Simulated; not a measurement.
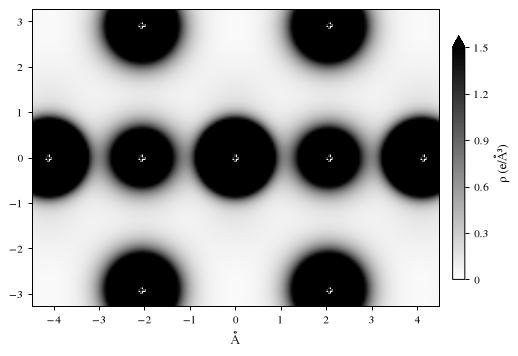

The valence electron density on a plane through atoms (crosses mark nuclei in the plane).

The calculation used DFT, PBE, plane waves, PAW.

Candidates:
A. SiGe, a = 3.21 Å, b = 3.21 Å, c = 3.21 Å, α = 90.00°, β = 90.00°, γ = 90.00°. Space group Pm-3m; started from the CsCl prototype, which need not be the ambient phase.
B. ReNCl$_{4}$, a = 11.48 Å, b = 4.00 Å, c = 8.01 Å, α = 90.00°, β = 134.29°, γ = 90.00°. Space group C2; a cell that goes back to a database of computed crystals (as listed there, or changed since), not necessarily the ambient phase; started from the database structure prototype, which need not be the ambient phase; changed on purpose from its base cell (uniaxial y strain -2.5%); not relaxed (largest force 0.9 eV/Å); computed pressure about 4 GPa in this cell; computed without spin polarisation.
C. HfPbO$_{3}$, a = 4.13 Å, b = 4.13 Å, c = 4.13 Å, α = 90.00°, β = 90.00°, γ = 90.00°. Space group Pm-3m; a cell that goes back to a database of computed crystals (as listed there, or changed since), not necessarily the ambient phase; started from the database structure prototype, which need not be the ambient phase; computed pressure about 4 GPa in this cell.

Q: Which candidate gave the map?

A: Candidate C: HfPbO$_{3}$ on the (011) plane of the conventional cell, which holds Hf, Pb and O. Hf–O (2.07 Å): ρ is about 0.8 e/Å³ halfway. Pb–O (2.92 Å): ρ is about 0.15 e/Å³ halfway.

Wall-clock times: PBE band structure (2 runs, 2 to 5 atoms), 1.4 to 2 s each on 2 to 4 threads; PBE single point (6 atoms), 19 s on 4 threads. They ran on Arm Neoverse V1. Launch command of the longest: `dft run input.yaml --threads 4 --pin off --max-ram 4608MiB --backend cpu --events-out ev --progress --plain --runs-dir out`. This isn't a like-for-like benchmark. The hosts were shared with other jobs. The program was a development build.
